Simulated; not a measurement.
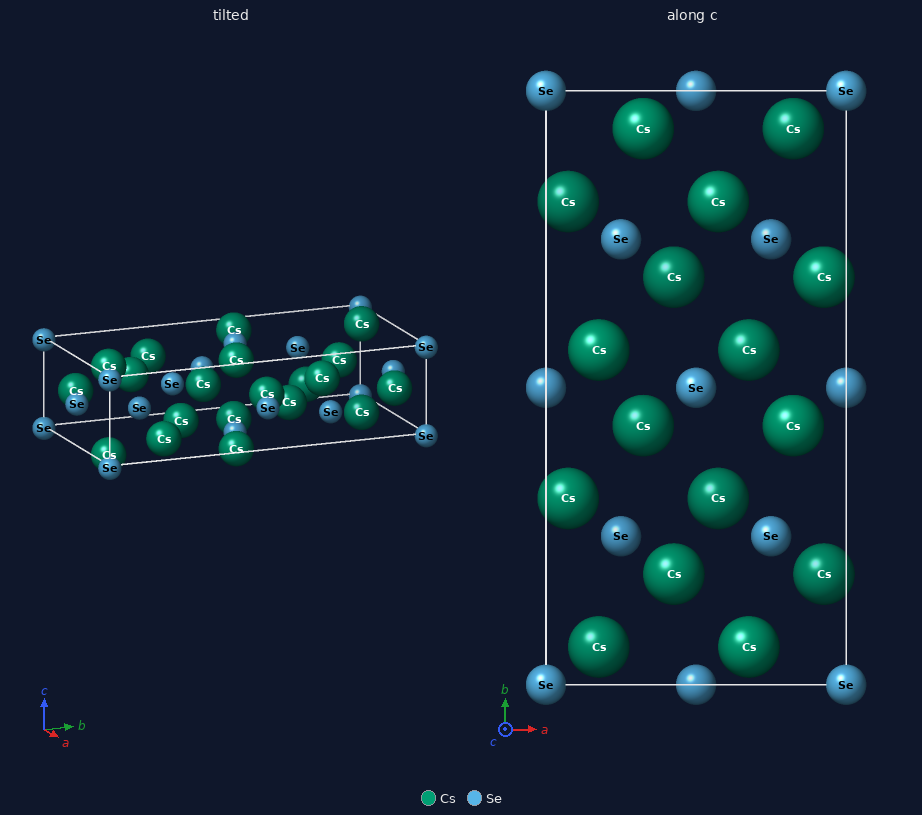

This spheres-only model is shown slightly off an axis and along the c axis. The wireframe shows the conventional unit cell.

Edges and angles: a = 10.52 Å, b = 20.81 Å, c = 5.56 Å, α = 90.00°, β = 90.00°, γ = 90.00°.

Which compound is drawn?

Cs₂Se. The cell holds 16 Cs, 8 Se, counting shared atoms by their share.

Which Bravais lattice does it have?

Face-centred orthorhombic.

The model was built from a structure listed in the Materials Project. The picture shows the end point of a geometry optimisation with DFT, PBE, plane waves, PAW.

Timing: the PBE relaxation behind this took 2.4 min of wall time on 4 threads of Intel Xeon at 2.5 GHz (Skylake/Cascade Lake). Shared host; development build.
